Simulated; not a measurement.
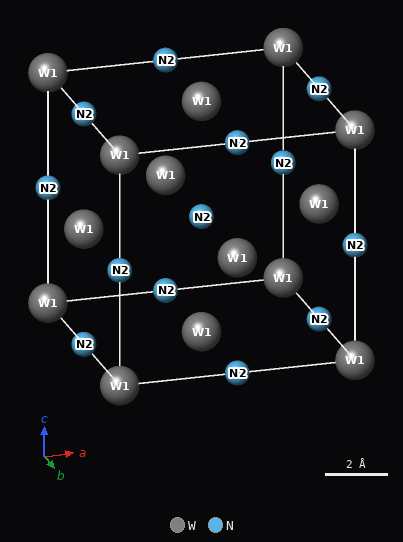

Figure 1. The structure (ball-and-stick view of the cell 4 times as large as that of the calculation, set on its symmetry axes, seen at an oblique angle; atoms are numbered from 1 in the order of the input).

**WN: single-point calculation**

- system: WN (2 atoms in the cell)
- method: DFT, PBE, plane waves, PAW, no spin polarisation

The structure derives from an entry of the Crystallography Open Database. Some settings of this run were made unusual or wrong on purpose. Figures and captions count atoms from 1; the log counts them from 0 in places.

Log
```
Engine: dft, aarch64-unknown-linux-gnu
Pseudopotentials: kind: paw
Pseudopotential: W, paw, valence charge 14, recommended cutoff 420 eV (normal), W.paw
Pseudopotential: N, paw, valence charge 5, recommended cutoff 420 eV (normal), N.paw
Functional definition: PBE
  parameter kappa = 0.804
  parameter beta = 0.06672455060314922
  exchange = pbe_x(kappa = kappa, mu = beta*pi^2/3)
  correlation = pbe_c(beta = beta)
Crystal: 2 atoms, lattice volume = 126.564 Å³
Basis set: ecut = 420 eV, 2445 PW (Γ), exchange–correlation on 80×80×80 points (8 copies of the dense FFT grid, shifted against one another)
Bands: 14, of which v1, the nominal top of the filled ones, is band 10 counted from 1 (9 counted from 0)
Symmetry: 48 space group operations
Space group: Fm-3m (ITA 225), of the structure as read, at distance tolerance 5.0e-5 Å
k-points: 145 of 4096
Non-local potential: W, projectors of the file, l = 0: 3, l = 1: 2, l = 2: 2, l = 3: 1
Non-local potential: N, projectors of the file, l = 0: 2, l = 1: 2, l = 2: 1
PAW form: soft (Blöchl's): semilocal exchange-correlation on the pseudo side does not see the compensation charge
PAW one-centre angular grid: W, 590 points (default); XC on 64 Gauss nodes
PAW one-centre angular grid: N, 110 points (default); XC on 64 Gauss nodes
Initial density: superposition of atomic densities (neutral atoms: chi_scale 0, normalization atom), corrected by the library's trained network
Initial wavefunctions: pseudopotential atomic-orbital guess
Functional: x = pbe(κ = 0.804, μ = 0.2195149727645171), c = pbe(β = 0.06672455060314922)
SCF iter   1: F=—  HF=-10751.843852 eV  |F-HF|=—  |Δ(HF+E_count)|=         —  Δρ=7.84e-3  dr2=1.32e-1  ethr=1.77e-3  ⟨swp⟩=5.3  Hψ=21573  notcnv=0
automatic band count: the SCF goes on with 18 bands, as 14 were too few: the levels above may hold too much charge
preconditioner: auto → LDOS  [metal: Δε(μ)=0.001 eV  Ē_g=5.197 eV  σ=0.100 eV  W_gap=0.00  n_scr=14 (ndim 8)  ℏωp=10.9 eV  f_vac=0.163  D(μ)=28.05/eV (n_scr^D=536)  β→1.0]
SCF iter   2: F=—  HF=-10751.843411 eV  |F-HF|=—  |Δ(HF+E_count)|=   4.41e-4  Δρ=8.11e-3  dr2=2.21e-1  ethr=6.95e-4  ⟨swp⟩=2.0  Hψ=4264  notcnv=0  defer=67
SCF iter   3: F=—  HF=-10751.841118 eV  |F-HF|=—  |Δ(HF+E_count)|=   2.29e-3  Δρ=1.65e-3  dr2=4.70e-3  ethr=6.95e-4  ⟨swp⟩=2.0  Hψ=2912  notcnv=0  defer=67
SCF iter   4: F=—  HF=-10751.841244 eV  |F-HF|=—  |Δ(HF+E_count)|=   1.26e-4  Δρ=8.51e-4  dr2=2.65e-3  ethr=2.47e-5  ⟨swp⟩=1.2  Hψ=2674  notcnv=0  defer=67
SCF iter   5: F=—  HF=-10751.841185 eV  |F-HF|=—  |Δ(HF+E_count)|=   5.95e-5  Δρ=1.60e-4  dr2=8.66e-5  ethr=1.39e-5  ⟨swp⟩=1.0  Hψ=2543  notcnv=0  defer=67
SCF iter   6: F=—  HF=-10751.841192 eV  |F-HF|=—  |Δ(HF+E_count)|=   7.68e-6  Δρ=3.06e-5  dr2=2.39e-6  ethr=4.56e-7  ⟨swp⟩=2.2  Hψ=3383  notcnv=0  defer=67
SCF iter   7: F=—  HF=-10751.841193 eV  |F-HF|=—  |Δ(HF+E_count)|=   1.10e-6  Δρ=1.42e-5  dr2=4.78e-7  ethr=1.26e-8  ⟨swp⟩=2.7  Hψ=3443  notcnv=0  defer=67
SCF iter   8: F=-10751.841193 eV  HF=-10751.841193 eV  |F-HF|=1.08e-8  |Δ(HF+E_count)|=   2.53e-8  Δρ=2.26e-6  dr2=1.66e-8  ethr=5.26e-10  ⟨swp⟩=6.9  Hψ=9400  notcnv=0
SCF 1 converged in 8 iterations: F = -10751.841193 eV  dr2 = 1.66e-8
  greatest PAW one-centre occupation: 0.999 electrons in one spin orbital (limit 2), on the W atom at site 0 (counted from 0), in its partial waves of l = 0
SCF converged after 8 iterations
Free energy (F): -10751.841193 eV
Harris-Foulkes:  -10751.841193 eV  (|F-HF|=1.08e-8)
Internal energy: -10751.697319 eV  (E = F + TS)
E sigma→0 (E₀):  -10751.769256 eV
Entropy (-TS):   -0.143875 eV (-71.937 meV/atom)
Fermi energy:    -0.978097 eV
--- Per-component energies (eV) ---
  E_band       = -428.979847
  E_kinetic    = 548.330651
  E_local      = -2009.688900  (includes V_loc(G=0)·N_el)
  E_nonlocal   = 55.039502
  E_hartree    = 704.886568
  E_xc         = -308.697112
  E_vxc        = -290.371194  (∫ρ·V_xc dr)
  E_paw        = -8688.405728  (= ΣΔE_a)
  E_vpaw       = -142.067664  (= ΣTr[D̂ρ^β])
  E_aug_tail   = 0.000024  (compensation charges beyond the density's cutoff)
  E_ewald      = -1053.162323
  E_smearing   = -0.143875  (= −TS)
  E_closure    = -0.000000  (closes the sum)
  Σ components = -10751.841193   (vs F -10751.841193, Δ=0.00e0)
--- Forces (eV/Å), atoms counted from 1 ---
  atom   1  W     -0.00000000     0.00000000     0.00000000
  atom   2  N      0.00000000    -0.00000000    -0.00000000
  max |Σ_I F_I| component: 1.64e-29 eV/Å
--- Stress (GPa, compression-positive) ---
       -6.105104       0.000000       0.000000
        0.000000      -6.105104       0.000000
        0.000000       0.000000      -6.105104
  P = ⅓ Tr σ = -6.1051 GPa (-61.051 kbar)
--- Band table (eV; the first three rows and the last of 145) ---
  k-point 0: bands = ["-75.8291", "-39.9766", "-39.9766", "-39.9766", "-12.4298", "-2.1705", "-1.0931", "-1.0931", "-1.0931", "-1.0243", "-1.0243", "-1.0243", "-0.9585", "-0.9585", "5.1169", "5.1169", "5.1169", "6.9171"]
  k-point 1: bands = ["-75.8291", "-39.9766", "-39.9766", "-39.9766", "-12.4295", "-2.1741", "-1.1419", "-1.1419", "-1.0999", "-1.0181", "-1.0181", "-0.9945", "-0.9104", "-0.9104", "4.8857", "5.0812", "5.0812", "7.0986"]
  k-point 2: bands = ["-75.8291", "-39.9766", "-39.9766", "-39.9766", "-12.4285", "-2.1847", "-1.2208", "-1.2208", "-1.0983", "-1.0071", "-1.0071", "-0.9272", "-0.8270", "-0.8270", "4.3893", "4.9832", "4.9832", "7.2721"]
  k-point 144: bands = ["-75.8291", "-39.9766", "-39.9766", "-39.9766", "-12.4189", "-1.8343", "-1.3401", "-1.3401", "-1.0346", "-0.9784", "-0.9225", "-0.9225", "-0.8856", "-0.4537", "3.2262", "3.2262", "3.6047", "8.2858"]
```

This output came from the following input.

The input
```yaml
crystal:
  lattice:
    - [0.0, 3.98498714, 3.98498714]
    - [3.98498714, 0.0, 3.98498714]
    - [3.98498714, 3.98498714, 0.0]
  atoms:
    - { symbol: W, position: [0.0, 0.0, 0.0] }
    - { symbol: "N", position: [0.5, 0.5, 0.5] }
basis:
  ecutwfc: 420
kpoints:
  mp_grid: { grid: [16, 16, 16] }
hamiltonian:
  xc: pbe
scf:
  occupations: { method: gaussian, width: 0.1 }
  max_iter: 50
output:
  forces: true
  eigenvalues: true
  stress: true
```

Command:
```bash
dft run input.yaml --threads 1 --pin off --max-ram 2560MiB --backend cpu --events-out ev --progress --plain --runs-dir out
```

Outcome

| quantity | value |
| --- | --- |
| outcome | converged |
| space group (tolerance 0.01 Å) | Fm-3m (225) |
| electrons treated | 19 |
| free energy | −10751.8412 eV |
| Fermi energy | −0.978 eV |
| gap on the k-point mesh | none (metallic) |
| pressure | −6.11 GPa |
| largest force (length of the vector) | under 0.001 eV/Å |
| hardware | 1 thread of Arm Neoverse V1, 24 GiB of memory available, shared host |
| wall time | 17 s |
| peak memory | 0.57 GiB |

This input holds a deliberate fault: a lattice typed in bohr (`crystal.lattice`). Numbers in bohr are read as ångström, so the cell is 1.89 times too large and the atoms hardly bond. The program still converged, but the numbers can't be taken as results for the intended system.
